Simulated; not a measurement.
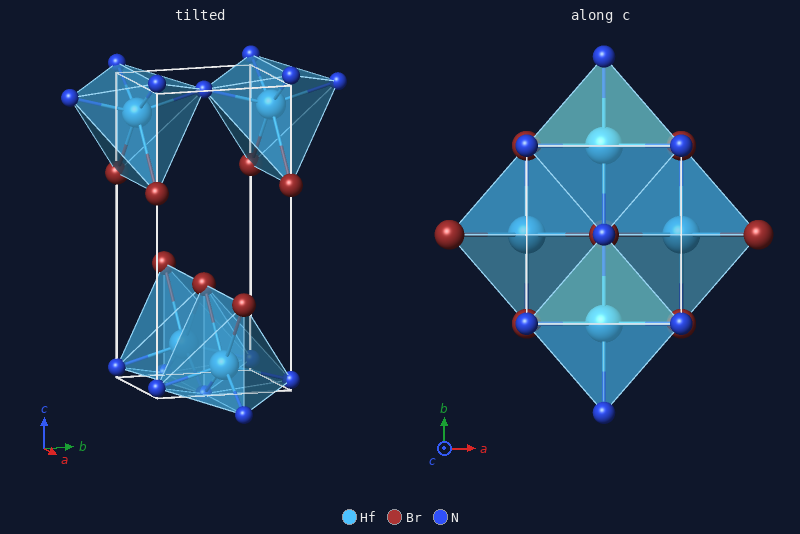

Shown here is a polyhedral view of the crystal, taken slightly off an axis and along the c axis. The frame is the conventional unit cell; atoms at its boundary are shown with their periodic copies. A few atoms beyond the faces are included. Cell: a = 3.57 Å, b = 4.11 Å, c = 8.98 Å, α = 90.00°, β = 90.00°, γ = 90.00°.

The starting point was a structure as deposited in the Crystallography Open Database. Earlier steps of the study may have refined or changed the cell and positions. A calculation with the program used it as input.

### What can be read from this drawing?

The solid is HfBrN. The symmetry is that of Pmmn (No. 59), on a primitive orthorhombic lattice. Counting shared atoms by their share gives 2 Hf, 2 Br, 2 N, or 6 atoms. Hf bonds to four N and two Br (about 2.1 Å to N, 2.7 Å to Br). Br is coordinated by two Hf in a bent arrangement at about 2.7 Å. N is coordinated by four Hf at about 2.1 Å. Some metal-metal contacts may not be counted. The contacts within bonding distance build HfBrN layers parallel to (001).

The numbers come from DFT r2SCAN, scalar-relativistic, plane waves, PAW, using 500 eV cutoff, 8×8×4 k-mesh, Gaussian smearing of 0.02 eV, no spin polarisation.

### Classify it as metallic or gapped, with the value.

A semiconductor at this level, with a gap of 2.52 eV, direct.

### What are the atomic charges by Bader's partition?

Hf +2.42 e; Br -0.66 e; N -1.76 e.

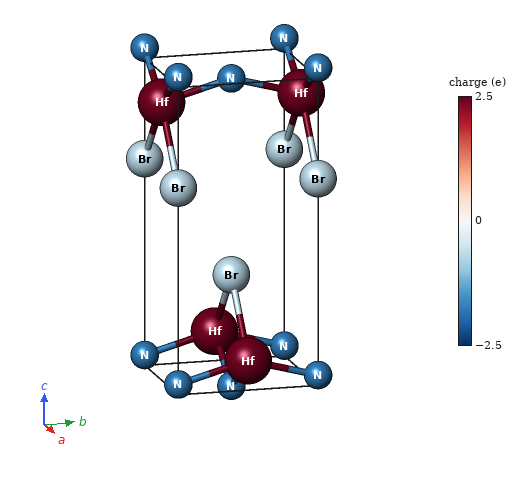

The atoms coloured by those charges. The run's cell of 6 atoms is drawn.

### Has the structure come to rest?

Yes. All forces vanish to within 0.01 eV/Å. The pressure is 0.0 GPa, close to zero.

Run time: the r2SCAN single point behind this (6 atoms in its input) took 84 s on one thread (processor not recorded). The program was a development build.
